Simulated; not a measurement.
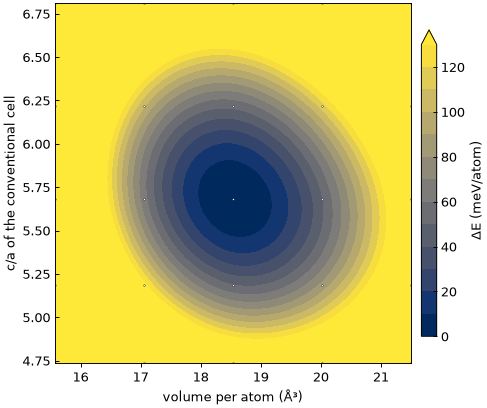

MoSe2 (R3m, No. 160; 3 atoms in the cell). The energy is mapped over volume and the cell's shape. The first coordinate is: volume per atom; the second: c/a of the conventional cell. Nothing is relaxed (fractional coordinates fixed). The scan uses a 5 × 5 grid. Points are written as (first, second). All energies are given in meV/atom relative to the lowest grid point. The band gap closes in part of the range. Level of theory: DFT PBEsol+D3(BJ), scalar-relativistic, plane waves, PAW. Settings: cutoff 420 eV, k-mesh 12×12×12, gaussian smearing 0.05 eV, no spin polarisation.

Drawn: filled contours, dots at the grid points, one colour for all values above the top of the scale. Between grid points the surface is interpolated.

Q: Where is the minimum, and how stiff is the well along each coordinate?

A: The interpolated minimum is at volume per atom ≈ 18.53 Å³, c/a of the conventional cell ≈ 5.68. The curvatures there are about 0.15 eV/(Å³)² and 1.2 eV, with a cross term of about 0.066 eV/Å³ (per cell of 3 atoms). Round the minimum the valley is somewhat tilted: raising volume per atom shifts the best value of c/a of the conventional cell downwards (coupling k₁₂/√(k₁₁k₂₂) about 0.2).

PAW datasets: the set soft_1.

The run behind this (3 atoms in its input) took 6 min of wall time on one thread of Intel Xeon 6975P-C (Granite Rapids). Launch command: `dft run input.yaml --threads 1 --pin off --max-ram 2048MiB --backend cpu --events-out ev --progress --plain --runs-dir out`. The host was shared with other jobs. The program was a development build.
